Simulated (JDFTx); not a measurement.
**Geometry relaxation of Ca (part 2 of 2)**

Continued. System: Ca (Fm-3m, 1 atom in the cell). Method: Kohn-Sham DFT of a periodic cell, TPSS, SG15-PBE-1.2, no spin polarisation (JDFTx 1.7.0 (patched build)); cutoff 1088.45 eV, 4×4×4 k-mesh, fermi-dirac of 0.05 eV. The structure derives from an entry of the Crystallography Open Database.

Geometry of the input (Å; fractional positions):
```
0.0000  2.7942  2.7942
2.7942  0.0000  2.7942
2.7942  2.7942  0.0000
Ca 0.0000  0.0000  0.0000
```

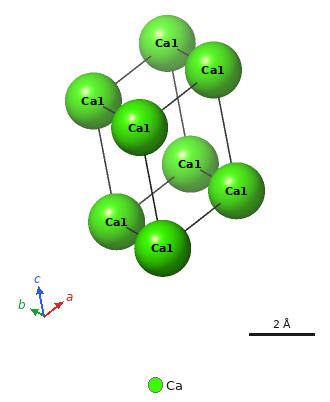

*The geometry at step 2 of the log (spheres-only view of the cell of the calculation, seen slightly off an axis; atoms are numbered from 1 in the order of the input).*

**Output, continued**
```
-------- Electronic minimization -----------
Will mix electronic and kinetic density at each iteration.
	FillingsUpdate:  mu: +0.184264873  nElectrons: 10.000000
	FillingsUpdate:  mu: +0.184940643  nElectrons: 10.000000
SCF: Cycle:  0   F: -36.875714246066948   dF: -1.397e-05   |Residual|: 1.119e-02   |deigs|: 2.565e-04
	FillingsUpdate:  mu: +0.184800846  nElectrons: 10.000000
SCF: Cycle:  1   F: -36.875718221084490   dF: -3.975e-06   |Residual|: 4.955e-03   |deigs|: 7.207e-04
	FillingsUpdate:  mu: +0.184695613  nElectrons: 10.000000
SCF: Cycle:  2   F: -36.875719361901794   dF: -1.141e-06   |Residual|: 8.367e-04   |deigs|: 5.668e-04
	FillingsUpdate:  mu: +0.184723812  nElectrons: 10.000000
SCF: Cycle:  3   F: -36.875719448369132   dF: -8.647e-08   |Residual|: 5.594e-04   |deigs|: 1.995e-04
	FillingsUpdate:  mu: +0.184709280  nElectrons: 10.000000
SCF: Cycle:  4   F: -36.875719480201212   dF: -3.183e-08   |Residual|: 1.615e-04   |deigs|: 3.808e-04
	FillingsUpdate:  mu: +0.184714819  nElectrons: 10.000000
SCF: Cycle:  5   F: -36.875719483596235   dF: -3.395e-09   |Residual|: 3.795e-05   |deigs|: 3.501e-04
	FillingsUpdate:  mu: +0.184716323  nElectrons: 10.000000
SCF: Cycle:  6   F: -36.875719484301420   dF: -7.052e-10   |Residual|: 9.242e-06   |deigs|: 2.334e-04
	FillingsUpdate:  mu: +0.184716562  nElectrons: 10.000000
SCF: Cycle:  7   F: -36.875719484498397   dF: -1.970e-10   |Residual|: 5.722e-06   |deigs|: 2.526e-04
SCF: Converged (|Delta E|<1.000000e-09 for 2 iters).

Setting wave functions to eigenvectors of Hamiltonian
# Lattice vectors:
R =
[            0      5.27379      5.27379  ]
[      5.27379            0      5.27379  ]
[      5.27379      5.27379            0  ]
unit cell volume = 293.358

# Strain tensor in Cartesian coordinates:
[   -0.0012278            0            0  ]
[            0   -0.0012278            0  ]
[            0            0   -0.0012278  ]

# Stress tensor in Cartesian coordinates [Eh/a0^3]:
[  1.01765e-05            0            0  ]
[            0  1.01765e-05            0  ]
[            0            0  1.01765e-05  ]

# Ionic positions in cartesian coordinates:
ion Ca   0.000000000000000   0.000000000000000   0.000000000000000 1

# Forces in Cartesian coordinates:
force Ca  -0.000000000000000   0.000000000000000  -0.000000000000000 1

# Energy components:
   Eewald =      -21.7341912296214943
       EH =       10.0852205054698842
     Eloc =      -27.5578165456664870
      Enl =       -5.3503324192048503
      Exc =       -5.0495816023230295
       KE =       12.7312438417732245
-------------------------------------
     Etot =      -36.8754574495727496
       TS =        0.0002620349256504
-------------------------------------
        F =      -36.8757194844983971

LatticeMinimize: Iter:   1  F: -36.875719484498397  |grad|_K:  7.772e-04  alpha:  1.500e+01  linmin: -1.000e+00

-------- Electronic minimization -----------
Will mix electronic and kinetic density at each iteration.
	FillingsUpdate:  mu: +0.184716562  nElectrons: 10.000000
	FillingsUpdate:  mu: +0.190461540  nElectrons: 10.000000
SCF: Cycle:  0   F: -36.875349065953138   dF: -1.028e-03   |Residual|: 9.706e-02   |deigs|: 3.975e-04
	FillingsUpdate:  mu: +0.189341782  nElectrons: 10.000000
SCF: Cycle:  1   F: -36.875662657082145   dF: -3.136e-04   |Residual|: 4.104e-02   |deigs|: 6.088e-03
	FillingsUpdate:  mu: +0.188512880  nElectrons: 10.000000
[... 7 further cycles ...]
SCF: Cycle:  9   F: -36.875744174183119   dF: -2.097e-10   |Residual|: 6.061e-06   |deigs|: 3.467e-05
	FillingsUpdate:  mu: +0.188625078  nElectrons: 10.000000
SCF: Cycle: 10   F: -36.875744174307485   dF: -1.244e-10   |Residual|: 4.722e-06   |deigs|: 3.490e-05
SCF: Converged (|Delta E|<1.000000e-09 for 2 iters).

Setting wave functions to eigenvectors of Hamiltonian
# Lattice vectors:
R =
[            0      5.24418      5.24418  ]
[      5.24418            0      5.24418  ]
[      5.24418      5.24418            0  ]
unit cell volume = 288.445

# Strain tensor in Cartesian coordinates:
[  -0.00683466            0            0  ]
[            0  -0.00683466            0  ]
[            0            0  -0.00683466  ]

# Stress tensor in Cartesian coordinates [Eh/a0^3]:
[ -2.29122e-07            0            0  ]
[            0 -2.29122e-07            0  ]
[            0            0 -2.29122e-07  ]

# Ionic positions in cartesian coordinates:
ion Ca   0.000000000000000   0.000000000000000   0.000000000000000 1

# Forces in Cartesian coordinates:
force Ca  -0.000000000000000   0.000000000000000  -0.000000000000000 1

# Energy components:
   Eewald =      -21.8568903503017786
       EH =       10.0168417432962258
     Eloc =      -27.3703433326190755
      Enl =       -5.3513477419454638
      Exc =       -5.0524348912192201
       KE =       12.7386868832752160
-------------------------------------
     Etot =      -36.8754876895140953
       TS =        0.0002564847933902
-------------------------------------
        F =      -36.8757441743074850

LatticeMinimize: Iter:   2  F: -36.875744174307485  |grad|_K:  1.721e-05  alpha:  1.000e+00  linmin:  1.000e+00

-------- Electronic minimization -----------
Will mix electronic and kinetic density at each iteration.
	FillingsUpdate:  mu: +0.188625078  nElectrons: 10.000000
	FillingsUpdate:  mu: +0.188503849  nElectrons: 10.000000
SCF: Cycle:  0   F: -36.875743963177655   dF: -3.836e-07   |Residual|: 1.908e-03   |deigs|: 1.537e-05
	FillingsUpdate:  mu: +0.188529887  nElectrons: 10.000000
SCF: Cycle:  1   F: -36.875744143013321   dF: -1.798e-07   |Residual|: 8.925e-04   |deigs|: 1.291e-04
	FillingsUpdate:  mu: +0.188549157  nElectrons: 10.000000
[... 2 further cycles ...]
SCF: Cycle:  4   F: -36.875744185379240   dF: -4.984e-10   |Residual|: 1.519e-05   |deigs|: 5.938e-06
	FillingsUpdate:  mu: +0.188544263  nElectrons: 10.000000
SCF: Cycle:  5   F: -36.875744185460178   dF: -8.094e-11   |Residual|: 5.551e-06   |deigs|: 2.226e-05
SCF: Converged (|Delta E|<1.000000e-09 for 2 iters).

Setting wave functions to eigenvectors of Hamiltonian
# Lattice vectors:
R =
[            0      5.24479      5.24479  ]
[      5.24479            0      5.24479  ]
[      5.24479      5.24479            0  ]
unit cell volume = 288.546

# Strain tensor in Cartesian coordinates:
[    -0.006719            0            0  ]
[            0    -0.006719            0  ]
[            0            0    -0.006719  ]

# Stress tensor in Cartesian coordinates [Eh/a0^3]:
[   -4.572e-08            0            0  ]
[            0   -4.572e-08            0  ]
[            0            0   -4.572e-08  ]

# Ionic positions in cartesian coordinates:
ion Ca   0.000000000000000   0.000000000000000   0.000000000000000 1

# Forces in Cartesian coordinates:
force Ca  -0.000000000000000   0.000000000000000   0.000000000000000 1

# Energy components:
   Eewald =      -21.8543453492102060
       EH =       10.0182557231774219
     Eloc =      -27.3742264034976905
      Enl =       -5.3513267375545013
      Exc =       -5.0523750261700773
       KE =       12.7385302054406235
-------------------------------------
     Etot =      -36.8754875878144261
       TS =        0.0002565976457552
-------------------------------------
        F =      -36.8757441854601780

LatticeMinimize: Iter:   3  F: -36.875744185460178  |grad|_K:  3.435e-06  alpha:  1.000e+00  linmin: -1.000e+00

-------- Electronic minimization -----------
Will mix electronic and kinetic density at each iteration.
	FillingsUpdate:  mu: +0.188544263  nElectrons: 10.000000
	FillingsUpdate:  mu: +0.188515487  nElectrons: 10.000000
SCF: Cycle:  0   F: -36.875744174000829   dF: -2.217e-08   |Residual|: 4.317e-04   |deigs|: 2.388e-06
	FillingsUpdate:  mu: +0.188521279  nElectrons: 10.000000
SCF: Cycle:  1   F: -36.875744182823539   dF: -8.823e-09   |Residual|: 2.080e-04   |deigs|: 2.880e-05
	FillingsUpdate:  mu: +0.188525790  nElectrons: 10.000000
SCF: Cycle:  2   F: -36.875744184759320   dF: -1.936e-09   |Residual|: 3.509e-05   |deigs|: 2.354e-05
	FillingsUpdate:  mu: +0.188525082  nElectrons: 10.000000
SCF: Cycle:  3   F: -36.875744184874137   dF: -1.148e-10   |Residual|: 1.343e-05   |deigs|: 3.513e-06
	FillingsUpdate:  mu: +0.188524863  nElectrons: 10.000000
SCF: Cycle:  4   F: -36.875744184894529   dF: -2.039e-11   |Residual|: 3.307e-06   |deigs|: 8.586e-07
SCF: Converged (|Delta E|<1.000000e-09 for 2 iters).

Setting wave functions to eigenvectors of Hamiltonian
LatticeMinimize: 	Wolfe criterion not satisfied: alpha: 1  (E-E0)/|gdotd0|: 0.528861  gdotd/gdotd0: -1.18988 (taking cubic step)

-------- Electronic minimization -----------
Will mix electronic and kinetic density at each iteration.
	FillingsUpdate:  mu: +0.188524863  nElectrons: 10.000000
	FillingsUpdate:  mu: +0.188546121  nElectrons: 10.000000
SCF: Cycle:  0   F: -36.875744179254603   dF: -1.263e-08   |Residual|: 3.262e-04   |deigs|: 7.775e-07
	FillingsUpdate:  mu: +0.188541768  nElectrons: 10.000000
SCF: Cycle:  1   F: -36.875744184280826   dF: -5.026e-09   |Residual|: 1.582e-04   |deigs|: 2.177e-05
	FillingsUpdate:  mu: +0.188538326  nElectrons: 10.000000
SCF: Cycle:  2   F: -36.875744185385287   dF: -1.104e-09   |Residual|: 2.725e-05   |deigs|: 1.800e-05
	FillingsUpdate:  mu: +0.188538868  nElectrons: 10.000000
SCF: Cycle:  3   F: -36.875744185445733   dF: -6.045e-11   |Residual|: 1.022e-05   |deigs|: 2.657e-06
	FillingsUpdate:  mu: +0.188539020  nElectrons: 10.000000
SCF: Cycle:  4   F: -36.875744185455858   dF: -1.013e-11   |Residual|: 2.803e-06   |deigs|: 8.976e-07
SCF: Converged (|Delta E|<1.000000e-09 for 2 iters).

Setting wave functions to eigenvectors of Hamiltonian
LatticeMinimize: 	Wolfe criterion not satisfied: alpha: 0.239872  (E-E0)/|gdotd0|: 0.00403914  gdotd/gdotd0: -0.152285 (taking cubic step)

-------- Electronic minimization -----------
Will mix electronic and kinetic density at each iteration.
	FillingsUpdate:  mu: +0.188539020  nElectrons: 10.000000
	FillingsUpdate:  mu: +0.188543467  nElectrons: 10.000000
SCF: Cycle:  0   F: -36.875744184757870   dF: -6.441e-11   |Residual|: 3.882e-06   |deigs|: 5.997e-07
	FillingsUpdate:  mu: +0.188543361  nElectrons: 10.000000
SCF: Cycle:  1   F: -36.875744185296455   dF: -5.386e-10   |Residual|: 6.894e-05   |deigs|: 1.331e-06
SCF: Converged (|Delta E|<1.000000e-09 for 2 iters).

Setting wave functions to eigenvectors of Hamiltonian
LatticeMinimize: 	Wolfe criterion not satisfied: alpha: 0.0833592  (E-E0)/|gdotd0|: 0.153075  gdotd/gdotd0: 6.09338 (taking cubic step)

-------- Electronic minimization -----------
Will mix electronic and kinetic density at each iteration.
	FillingsUpdate:  mu: +0.188543361  nElectrons: 10.000000
	FillingsUpdate:  mu: +0.188543341  nElectrons: 10.000000
SCF: Cycle:  0   F: -36.875744185446869   dF: -1.063e-11   |Residual|: 1.470e-06   |deigs|: 5.942e-07
	FillingsUpdate:  mu: +0.188543385  nElectrons: 10.000000
SCF: Cycle:  1   F: -36.875744185487832   dF: -4.096e-11   |Residual|: 5.987e-06   |deigs|: 1.220e-06
SCF: Converged (|Delta E|<1.000000e-09 for 2 iters).

Setting wave functions to eigenvectors of Hamiltonian
# Lattice vectors:
R =
[            0       5.2448       5.2448  ]
[       5.2448            0       5.2448  ]
[       5.2448       5.2448            0  ]
unit cell volume = 288.546

# Strain tensor in Cartesian coordinates:
[  -0.00671892            0            0  ]
[            0  -0.00671892            0  ]
[            0            0  -0.00671892  ]

# Stress tensor in Cartesian coordinates [Eh/a0^3]:
[   1.7529e-08            0            0  ]
[            0   1.7529e-08            0  ]
[            0            0   1.7529e-08  ]

# Ionic positions in cartesian coordinates:
ion Ca   0.000000000000000   0.000000000000000   0.000000000000000 1

# Forces in Cartesian coordinates:
force Ca   0.000000000000000  -0.000000000000000  -0.000000000000000 1

# Energy components:
   Eewald =      -21.8543434656118336
       EH =       10.0182606025663503
     Eloc =      -27.3742349664953828
      Enl =       -5.3513272195177128
      Exc =       -5.0523758951672395
       KE =       12.7385333522130111
-------------------------------------
     Etot =      -36.8754875920128100
       TS =        0.0002565934750219
-------------------------------------
        F =      -36.8757441854878323

LatticeMinimize: Iter:   4  F: -36.875744185487832  |grad|_K:  1.317e-06  alpha:  3.211e-03  linmin:  1.000e+00
LatticeMinimize: Converged (|Delta F|<1.000000e-06 for 2 iters).

Dumping 'run.eigStats' ...
	eMin: -1.390657 at state 0 ( [ +0.000000 +0.000000 +0.000000 ] spin 0 )
	HOMO: +0.172988 at state 2 ( [ +0.000000 +0.000000 +0.500000 ] spin 0 )
	mu  : +0.188543
	LUMO: +0.189975 at state 7 ( [ +0.250000 +0.500000 -0.250000 ] spin 0 )
	eMax: +0.377248 at state 7 ( [ +0.250000 +0.500000 -0.250000 ] spin 0 )
	HOMO-LUMO gap: +0.016986
	Optical gap  : +0.039614 at state 6 ( [ +0.000000 +0.500000 +0.500000 ] spin 0 )
Done!
```

**Trajectory as extended XYZ (Å, eV, eV/Å), 5 frames, from step=0 to step=4**
```
1
Lattice="0.0000 2.7942 2.7942 2.7942 0.0000 2.7942 2.7942 2.7942 0.0000" Properties=species:S:1:pos:R:3:forces:R:3 step=0 energy=-1003.43912
Ca    0.0000    0.0000    0.0000    0.0000   0.0000   0.0000
1
Lattice="0.0000 2.7908 2.7908 2.7908 0.0000 2.7908 2.7908 2.7908 0.0000" Properties=species:S:1:pos:R:3:forces:R:3 step=1 energy=-1003.43945
Ca    0.0000    0.0000    0.0000    0.0000   0.0000   0.0000
1
Lattice="0.0000 2.7751 2.7751 2.7751 0.0000 2.7751 2.7751 2.7751 0.0000" Properties=species:S:1:pos:R:3:forces:R:3 step=2 energy=-1003.44012
Ca    0.0000    0.0000    0.0000    0.0000   0.0000   0.0000
1
Lattice="0.0000 2.7754 2.7754 2.7754 0.0000 2.7754 2.7754 2.7754 0.0000" Properties=species:S:1:pos:R:3:forces:R:3 step=3 energy=-1003.44012
Ca    0.0000    0.0000    0.0000    0.0000   0.0000   0.0000
1
Lattice="0.0000 2.7754 2.7754 2.7754 0.0000 2.7754 2.7754 2.7754 0.0000" Properties=species:S:1:pos:R:3:forces:R:3 step=4 energy=-1003.44012
Ca    0.0000    0.0000    0.0000    0.0000   0.0000   0.0000
```

**Key numbers**

```tsv
quantity	value
outcome	converged
space group (tolerance 0.01 Å)	Fm-3m (225)
electrons treated	10
free energy	−1003.4401 eV
Fermi energy	5.131 eV
gap on the k-point mesh	none (metallic)
pressure	0.00 GPa
final volume	42.76 Å³
largest force (length of the vector) at the end	under 0.001 eV/Å
final cell	a = 3.925 Å, b = 3.925 Å, c = 3.925 Å, α = 60.00°, β = 60.00°, γ = 60.00°
```

**Remarks**

Points of doubt noted for this run: coarse mesh; metagga forces on grid. The k-point mesh is coarse for a cell of this size, so the results may not be converged.

Hardware: one thread of AMD EPYC 9R45 (Zen 5). The host was shared with other jobs.
